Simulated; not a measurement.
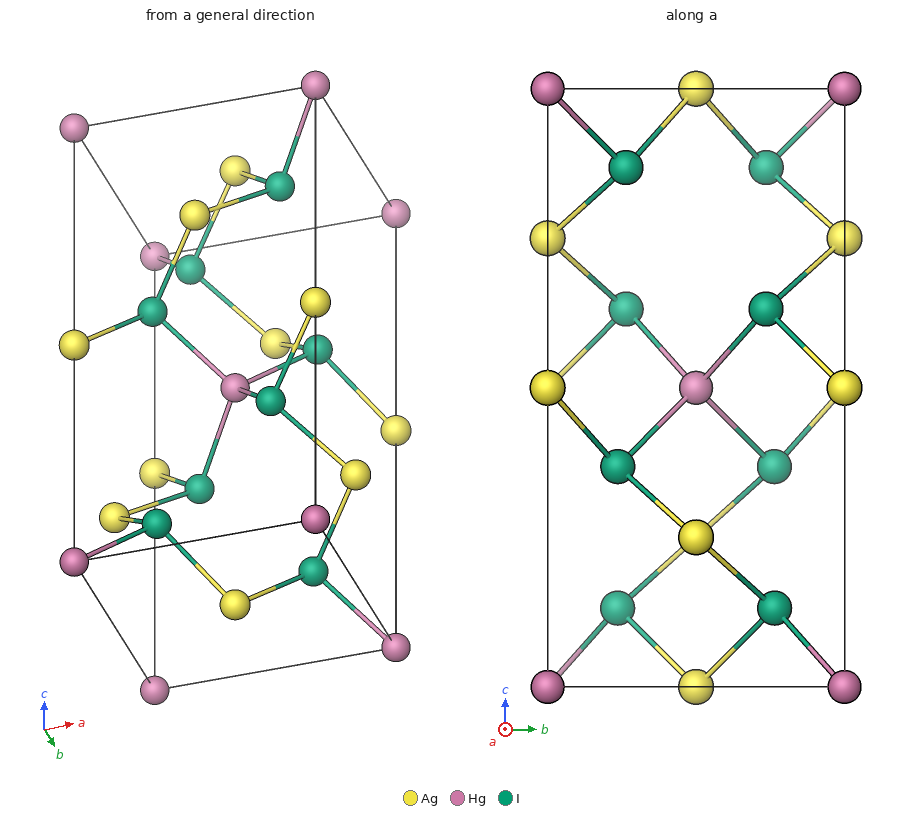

Shown here is a ball-and-stick view of the crystal, taken from a general direction and along the a axis. The conventional unit cell is drawn as a box.

Lattice: a = 6.427 Å, b = 6.427 Å, c = 12.948 Å, α = 90.00°, β = 90.00°, γ = 90.00°.

### Which compound is drawn?

Ag2HgI4. The cell holds 4 Ag, 2 Hg, 8 I, counting shared atoms by their share.

### Lattice type?

Body-centred tetragonal.

### What is the Hermann-Mauguin symbol of the space group?

I-4 (No. 82), with Ag on 2b, Ag on 2c, Hg on 2a and I on 8g.

The starting point was a structure as deposited in the Crystallography Open Database. Earlier steps of the study may have refined or changed the cell and positions. It was set up as input for a calculation with the program.

Cost: the run behind this (7 atoms in its input) was stopped at its time limit after 7.3 min of wall time on 2 threads of AMD EPYC 7R13 (Zen 3), with a peak memory of 10 GiB. The host was shared with other jobs. The program was a development build.
